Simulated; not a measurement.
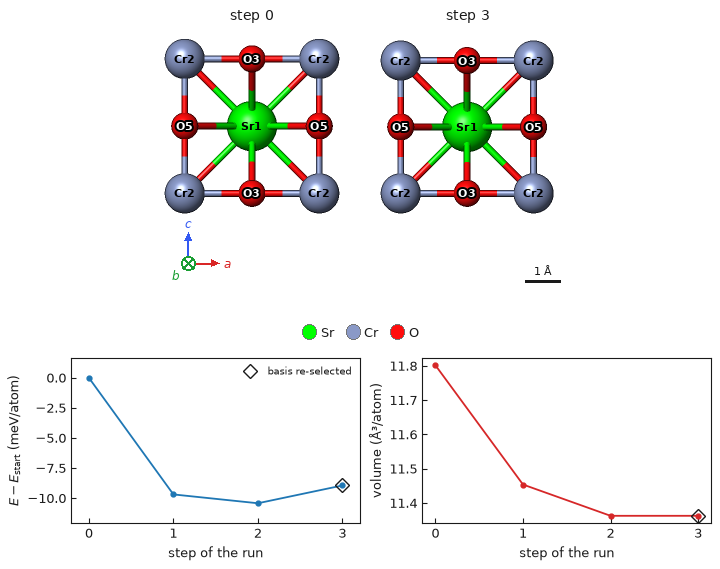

First and last geometry of a relaxation of a crystal of SrCrO₃ (built on the database type) (coarse preliminary run), with the history of the run. A ball-and-stick model of the cell of the calculation, seen along the b axis.

Case: structure listed in a database for this formula (Pm-3m, No. 221).

Theory: DFT PBE, scalar-relativistic, plane waves, PAW.

The input:
```yaml
crystal:
  lattice:
    - [3.893204, 0.0, 0.0]
    - [0.0, 3.893204, 0.0]
    - [0.0, 0.0, 3.893204]
  atoms:
    - { symbol: Sr, position: [0.5, 0.5, 0.5] }
    - { symbol: Cr, position: [0.0, 0.0, 0.0], spin: 1.78 }
    - { symbol: O, position: [0.5, 0.0, 0.0] }
    - { symbol: O, position: [0.0, 0.5, 0.0] }
    - { symbol: O, position: [0.0, 0.0, 0.5] }
basis:
  ecutwfc: 420
kpoints:
  mp_grid: { grid: [4, 4, 4] }
hamiltonian:
  xc: pbe
scf:
  occupations: { method: gaussian, width: 0.1 }
  lower_state_search: "off"
output:
  forces: true
  stress: true
  eigenvalues: true
  populations: true
magnetization:
  spin_polarized: true
relax:
  adjacent_minimum: "off"
  f_tol: 0.04
  max_steps: 70
  cell: { stress_tol: 0.4 }
```

Launched with:
```bash
dft run input.yaml --threads 1 --pin off --max-ram 2560MiB --backend cpu --events-out ev --progress --plain --runs-dir out
```

What do the curves and the structures tell?

Answer. It converged. The energy falls by 8.9 meV per atom in 2 accepted moves (3 points after the start). All forces vanish by symmetry, so only the cell relaxes. The pressure goes from −6.19 to −0.17 GPa. At 1 point the geometry stayed and the basis and grid were re-selected for the new cell (energy shift of 1.5 meV per atom at most each time). No atom moves by more than 0.005 Å relative to the cell. The volume changes by −3.7 %, with a = b = c 3.893 → 3.844 Å (−1.3 %). Among the contacts that change: Sr1–Cr2 3.372 → 3.329 Å, Sr1–O3 2.753 → 2.718 Å, Cr2–O3 1.947 → 1.922 Å. The space group stays Pm-3m (No. 221).

Limits of the set-up: the k-point mesh may be coarse for a cell with partly filled bands.

The PBE cell relaxation behind this (5 atoms in its input) took 11 s (wall time) on one thread of Arm Neoverse V1, with a peak memory of 0.32 GiB. The host was shared, so the time is rough. The program was a development build.
